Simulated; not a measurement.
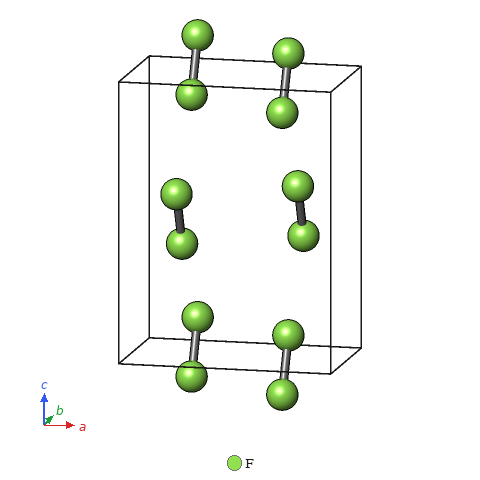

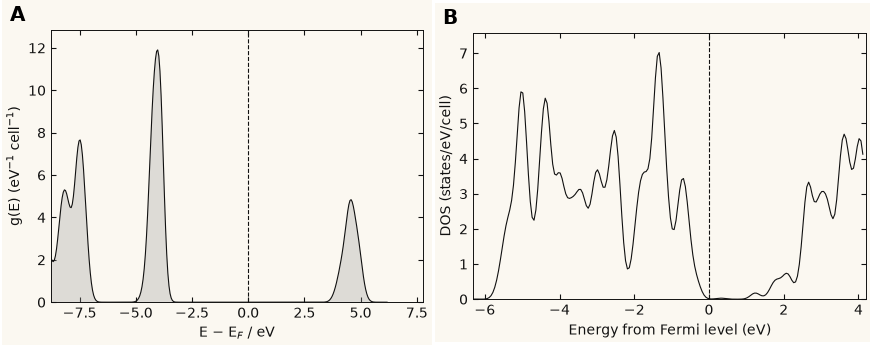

The first picture shows a structure, the second two computed total densities of states of different materials (energies from the Fermi level, put mid-gap where there is a gap; curves built from the levels of the k mesh are broadened by Gaussians of 0.3 to 0.4 eV). The structure was calculated with DFT, r2SCAN0, plane waves, PAW, no spin polarisation.

### Which plot belongs to the structure shown?

A. The structure is F, space group C2/c (No. 15), 4 atoms in the cell, and the calculation gives a gap of 7.5 eV. The other plot: B is TiCdO3, space group Pm-3m, 5 atoms in the cell, cubic perovskite type (r2SCAN, gap 0.6 eV).

Run times: of two timed runs behind this, the shorter took 6.9 s of wall time and the longer 2.2 min, on 2 threads of AMD EPYC 7R43 (Zen 3) or Arm Neoverse N1. Shared hosts; development build.
